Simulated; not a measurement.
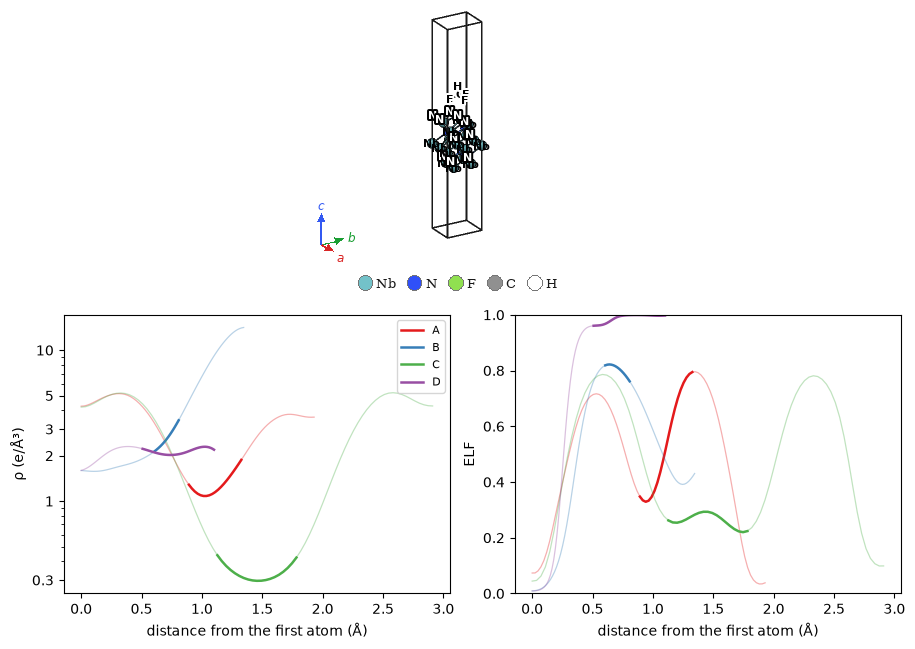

Nb₁₂HCN₁₂F₃ (slab). Valence charge density (pseudo) and electron localisation function along straight lines between neighbouring atoms. Thin, pale parts lie inside the atomic spheres. The structure is drawn too.

Relaxed with some atoms or directions held in place (force components of up to 1.5 eV/Å remain).

The calculation used an electronic-structure code, DFT PBE+D3(BJ), scalar-relativistic, plane waves, PAW.

Core electrons are frozen (PAW), and the valence fields are smoothed inside the atomic spheres.

Input

```
crystal:
  lattice:
    - [6.2011598397, 0.0, 0.0]
    - [-3.1005799199, 5.3703619541, 0.0]
    - [0.0, 0.0, 25.8989322587]
  atoms:
    - { symbol: Nb, position: [0.1666666667, 0.3333333333, 0.3088930431] }
    - { symbol: Nb, position: [0.1666666667, 0.8333333333, 0.3088930431] }
    - { symbol: Nb, position: [0.6666666667, 0.3333333333, 0.3088930431] }
    - { symbol: Nb, position: [0.6666666667, 0.8333333333, 0.3088930431] }
    - { symbol: "N", position: [0.3333333333, 0.1666666667, 0.357767894] }
    - { symbol: "N", position: [0.3333333333, 0.6666666667, 0.357767894] }
    - { symbol: "N", position: [0.8333333333, 0.1666666667, 0.357767894] }
    - { symbol: "N", position: [0.8333333333, 0.6666666667, 0.357767894] }
    - { symbol: Nb, position: [0.5, 0.5, 0.4066427449] }
    - { symbol: Nb, position: [0.5, 0.0, 0.4066427449] }
    - { symbol: Nb, position: [0.0, 0.5, 0.4066427449] }
    - { symbol: Nb, position: [0.0, 0.0, 0.4066427449] }
    - { symbol: "N", position: [0.6666666667, 0.3333333333, 0.4551123606] }
    - { symbol: "N", position: [0.6666666667, 0.8333333333, 0.4551123606] }
    - { symbol: "N", position: [0.1666666667, 0.3333333333, 0.4551123606] }
    - { symbol: "N", position: [0.1666666667, 0.8333333333, 0.4551123606] }
    - { symbol: Nb, position: [0.8333333333, 0.6666666667, 0.5095805171] }
    - { symbol: Nb, position: [0.8333333333, 0.1666666667, 0.5095805171] }
    - { symbol: Nb, position: [0.3333333333, 0.6666666667, 0.5095805171] }
    - { symbol: Nb, position: [0.3333333333, 0.1666666667, 0.5095805171] }
    - { symbol: "N", position: [0.0, 0.5, 0.5446392788] }
    - { symbol: "N", position: [0.0, 0.0, 0.5446392788] }
    - { symbol: "N", position: [0.5, 0.5, 0.5446392788] }
    - { symbol: "N", position: [0.5, 0.0, 0.5446392788] }
    - { symbol: F, position: [-0.0431630054, 0.1165343379, 0.6434850526] }
    - { symbol: C, position: [0.0990495317, 0.3577943061, 0.6612657084] }
    - { symbol: F, position: [0.0, 0.5, 0.6434850526] }
    - { symbol: F, position: [0.3403116007, 0.4568485804, 0.6434850526] }
    - { symbol: H, position: [0.0990495317, 0.3577943061, 0.7041014512] }
basis:
  ecutwfc: 420
kpoints:
  mp_grid: { grid: [4, 4, 1] }
hamiltonian:
  xc: pbe
  dispersion: d3bj
scf:
  occupations: { method: gaussian, width: 0.1 }
output:
  forces: true
  eigenvalues: true
  write_density: true
  write_potential: true
  elf: true
  volumetric_format: npy
relax:
  adjacent_minimum: "off"
  f_tol: 0.04
  max_steps: 100
  constraints: [{ sites: [0, 1, 2, 3, 4, 5, 6, 7, 8, 9, 10, 11] }]
efield:
  axis: 3
  dipole_correction: true
  ramp_width: 0.04
```

Command:

```sh
dft run input.yaml --threads 4 --pin off --max-ram 10240MiB --backend cpu --events-out ev --progress --plain --runs-dir out
```

The fields are those of the run's last geometry, not of the input's.

Which curve belongs to which contact (C–F, C–H, Nb–N and Nb–Nb)? The first atom named is at distance zero.

Curve A: Nb–N (1.93 Å): ρ is about 1.1 e/Å³ halfway; the ELF peaks at about 0.80 in the valence shell of N, 0.6 Å from its nucleus, and drops to about 0.35 between the two atoms. Curve B: C–F (1.35 Å): the density is about 2.4 e/Å³ at the midpoint; the ELF peaks at about 0.80 between the atoms. Curve C: Nb–Nb (2.91 Å): the density is about 0.3 e/Å³ at the midpoint; the ELF is about 0.30 at the midpoint; no shared electron pair shows on this line. Curve D: C–H (1.10 Å): ρ at the midpoint is about 2.2 e/Å³; the ELF climbs to about 1 towards the hydrogen, as it does in any bond to H (an ordinary covalent bond to hydrogen).

Cost: the PBE+D3(BJ) relaxation behind this (29 atoms in its input) took 8.7 min of wall time on 4 threads of Intel Xeon 6975P-C (Granite Rapids), with a peak memory of 3.1 GiB. The host was shared, so the time is rough. The program was a development build.
